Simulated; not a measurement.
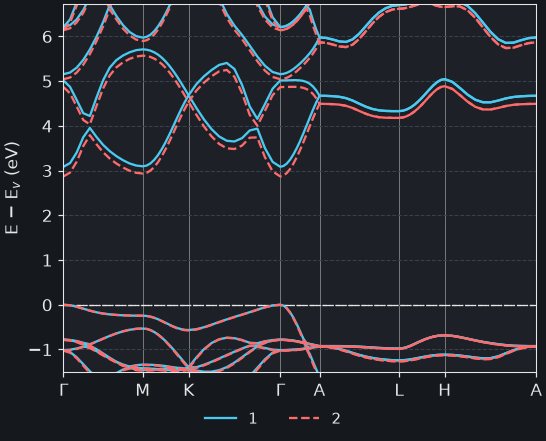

Band structures of NiAs-type SrO, space group P6_3/mmc (No. 194), 4 atoms in the cell (a = 3.553 Å, c = 6.217 Å (hexagonal axes)), by two methods on the same cell. Each is counted from its own valence-band top.

Which curve is which? The methods: LDA, PBE.

Answer. 1 is PBE; 2 is LDA. PBE gives a gap of 3.08 eV along the path and LDA gives a gap of 2.87 eV along the path.

Settings. PBE: all-electron LAPW, no spin polarisation, no spin-orbit coupling, 9×9×5 k mesh, Fermi-Dirac smearing of 0.05 eV. LDA: all-electron LAPW, no spin polarisation, no spin-orbit coupling, 9×9×5 k mesh, Fermi-Dirac smearing of 0.05 eV.

The cell is at 1 GPa in PBE and −6 GPa in LDA. LDA, GGA and most meta-GGA functionals understate gaps. The usual form of SrO is rocksalt.

Wall time of the runs with 4 atoms in the input: PBE band structure, 12 s; LDA band structure, 13 s. They ran on 2 threads of Intel Xeon Platinum 8488C (Sapphire Rapids). Each time covers all that its run computed. The hosts were shared with other jobs. The program was a development build.
